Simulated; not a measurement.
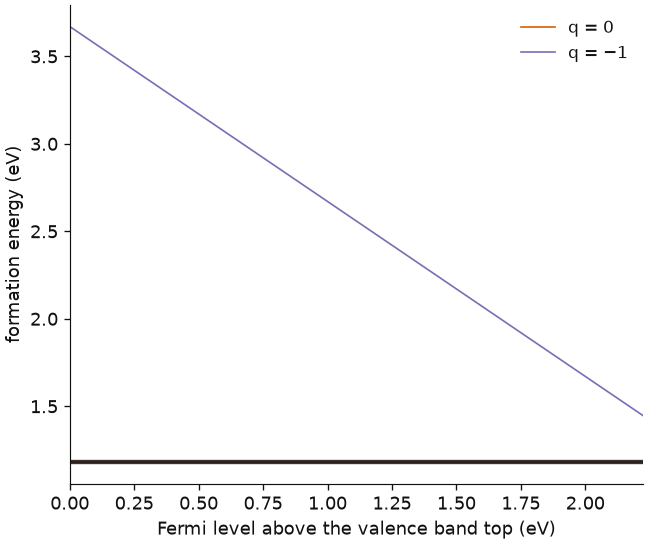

Method: charge states of a point defect in a periodic supercell, each relaxed, energies over the elements' standard states with the Fermi level at the host's valence band top, point-charge and potential alignment terms added, no band filling term, levels over that top; plane waves with PAW datasets; energies extrapolated to zero smearing. Level: PBE, allowed.

```
                   setting                                                        value
   host atoms in supercell                                                           64
               wave cutoff                                                       420 eV
                    k mesh                                                        2×2×2
               occupations                                                     Gaussian
            smearing width                                                      0.01 eV
                   k shift                                 (0.5, 0.5, 0.5) (mesh steps)
        start displacement                                                       0.06 Å
               defect kind                                                 substitution
           removed element                                                           Si
             added element                                                           Ti
              defect place  (0.6667, 0.3333, 0.9378) (fraction of the host cell vector)
                  host gap                                                     2.224 eV
static dielectric xx yy zz                                        (10.34, 10.34, 11.03)
```

Cell as given: a = 3.094 Å, b = 3.094 Å, c = 10.129 Å, α = 90.00°, β = 90.00°, γ = 120.00°; 8 atoms.

Formation energy of each charge state against the Fermi level for substitution (removed Si, added Ti) in SiC. The thick line follows the lowest charge state; the axis spans the host's computed gap.

Of the charges run, 0 is the lowest at every Fermi level in the gap, so no transition level between them lies inside it. Of the charges run, the lowest is 0 at the valence band top, 0 at mid-gap and 0 at the conduction band bottom, 2.22 eV higher. With the Fermi level at mid-gap the formation energy is 1.2 eV against the elements' standard states.

Keep in mind: a crossing between the sampled k points may be missed; charged cell in a neutralising background; coarse k mesh; random start near the defect, other minima possible; small supercell; starting moments lost.

Wall times with 64 atoms in the input: PBE single point, 3.6 s; PBE relaxation (2 runs), 2.7 to 3.3 min each. They ran on 8 threads of Arm Neoverse V2. Launch command: `dft run input.yaml --threads 8 --pin off --max-ram 20480MiB --backend cpu --events-out ev --progress --plain --runs-dir out`. Each time covers all that its run computed. The machines were shared, and the program was a development build.
